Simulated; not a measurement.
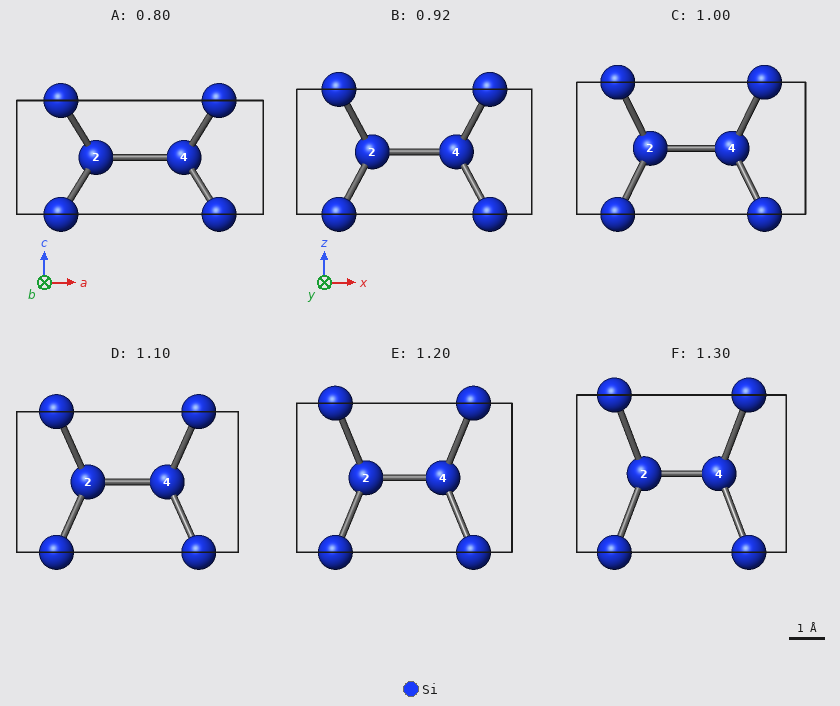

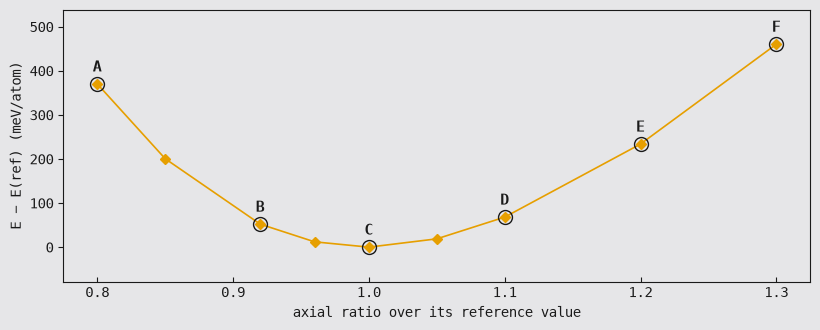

A crystal of Si (I4/mmm): the ratio of the cell's length along z to its lengths across, counted as 1 for the reference, is changed at fixed volume (a c/a path), with the atoms kept at their fractional coordinates. x, y and z are the Cartesian axes of the input. The lettered frames are marked on the plot. A ball-and-stick model of the conventional cell (2 times the calculation's cell), seen along the b axis. Lengths and directions refer to the drawn axes.

Computed with an electronic-structure code, DFT LDA, scalar-relativistic, plane waves, PAW. (plane-wave cutoff 420 eV; k-point mesh 12 × 12 × 12; occupations gaussian; smearing width 0.03 eV; no spin polarisation). Energies (free energies at the smearing named) are counted from the cell as listed in its source, which wasn't relaxed.

Question: What does the scan show?

Answer: The lowest computed point lies at the relative ratio 1.00 (0 meV/atom). The end points stand at 370 meV/atom (0.80) and 460 meV/atom (1.30). The unrelaxed reference is under a pressure of −1.8 GPa. The distortion keeps the space group I4/mmm. At the relative ratio 1.30 the cell of the drawing goes a 6.651 → 6.094 Å, b 6.651 → 6.094 Å, c 3.845 → 4.580 Å. The band gap on the mesh, 0.15 eV in the reference, closes at 0.80, 0.85, 0.92, 1.05, 1.10, 1.20, 1.30.

The computed points:

```csv
axial ratio over its reference value,E − E(ref) (meV/atom)
0.80,370
0.85,201
0.92,52
0.96,12
1.00,0
1.05,19
1.10,68
1.20,234
1.30,460
```

Time and hardware: 9 of the runs behind this (LDA single point; inputs of 4 atoms) needed 21 to 30 s of wall time each (median 22 s), on one thread of Intel Xeon at 2.5 GHz (Skylake/Cascade Lake). Launch command: `dft run input.yaml --threads 1 --pin off --max-ram 2560MiB --backend cpu --events-out ev --progress --plain --runs-dir out`. The hosts were shared, and the program was a development build.
